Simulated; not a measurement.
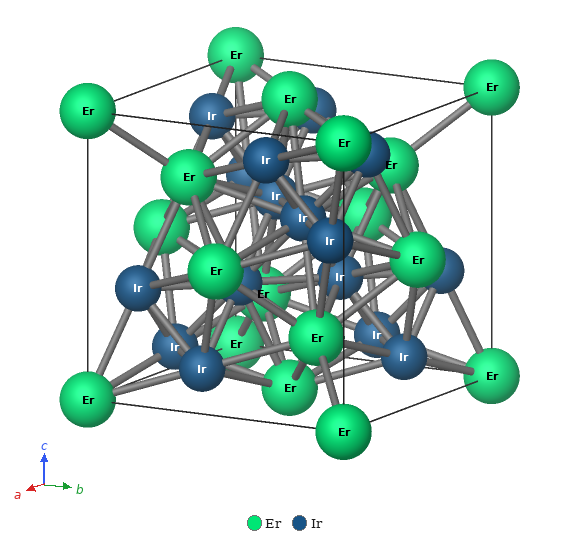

Crystal structure, ball-and-stick style, seen from a general direction. One conventional unit cell is framed, with atoms on its boundary repeated.

Cell constants: a = 7.47 Å, b = 7.47 Å, c = 7.47 Å, α = 90.00°, β = 90.00°, γ = 90.00°.

The composition is ErIr2.

Question: What are the crystal system and the lattice centring?

Answer: Face-centred cubic.

Question: What is the coordination of Ir?

Answer: Each Ir has six Er and six Ir (about 3.1 Å to Er, 2.6 Å to Ir).

Question: Does the bonding give isolated units, chains, sheets or a framework?

Answer: The bonds build a three-dimensional framework.

The cell started as a structure as deposited in the Crystallography Open Database. Earlier steps of the study may have refined or changed the cell and positions. A calculation with the program used it as input.

At this level of theory the cell isn't at rest (compressed, at 8 GPa), so its distances can differ from those at equilibrium, the more so the softer the solid.

Time and hardware: the run behind this (6 atoms in its input) took 81 s of wall time on 2 threads (processor not recorded). The program was a development build.
